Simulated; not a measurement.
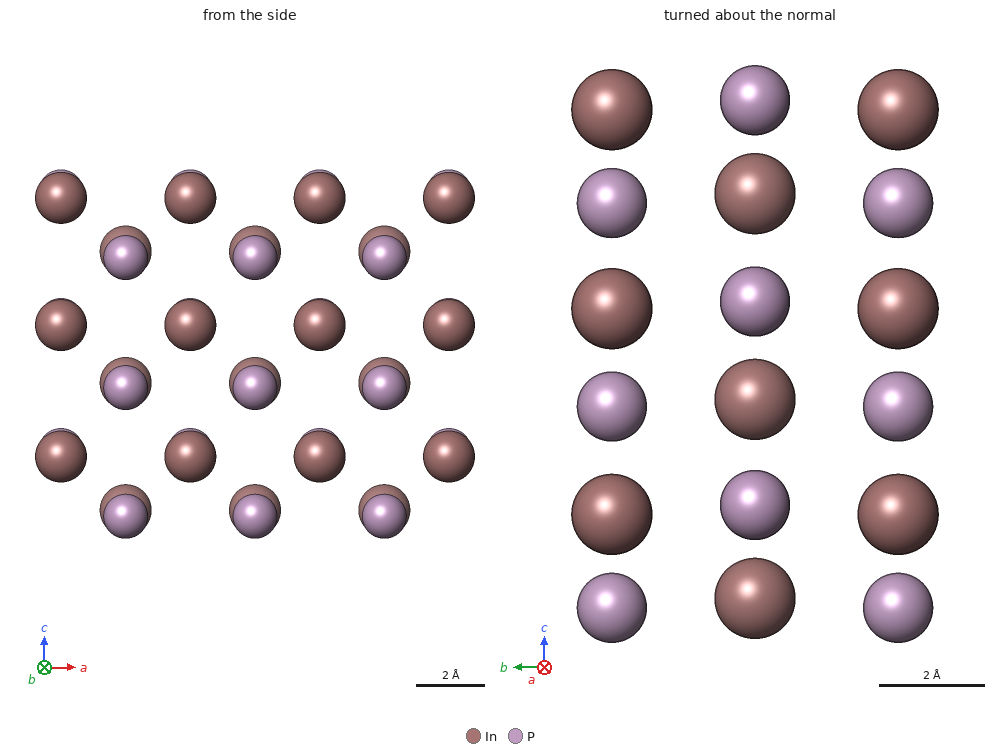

A spheres-only picture of a periodic slab, seen from the side and turned about the normal. The surface normal points up in side views; the vacuum is left out. 3×1 cells are drawn in the plane, with atoms at the edges repeated.

The cell holds 6 In, 6 P. The slab was cut from bulk InP (Fm-3m).

**Which atoms form the outer planes?**

The top face ends in In and P, the bottom face in In and P. The two faces are alike.

**Estimate the thickness.**

About 10 Å from the lowest to the highest atom.

**What layers make up the slab, from top to bottom?**

Six planes: InP / InP / InP / InP / InP / InP.

**Which crystal face is exposed?**

(1 1 0).

Computational set-up: DFT PBEsol, scalar-relativistic, plane waves, PAW, plane waves up to 420 eV, 9×7×1 k-points, Gaussian smearing of 0.1 eV, no spin polarisation.

**Give the work function of each face.**

4.74 eV on both faces.

Its origin is a structure based on an entry of the Crystallography Open Database, from which, or from its relaxed cell, a slab was cut. The atoms were relaxed in a fixed cell with DFT PBEsol, scalar-relativistic, plane waves, PAW.

The PBEsol relaxation behind this (12 atoms in its input) needed 15 min of wall time on one thread of Arm Neoverse N1, with a peak memory of 0.94 GiB. Launch command: `dft run input.yaml --threads 1 --pin off --max-ram 2560MiB --backend cpu --events-out ev --progress --plain --runs-dir out`. The host was shared, and the program was a development build.
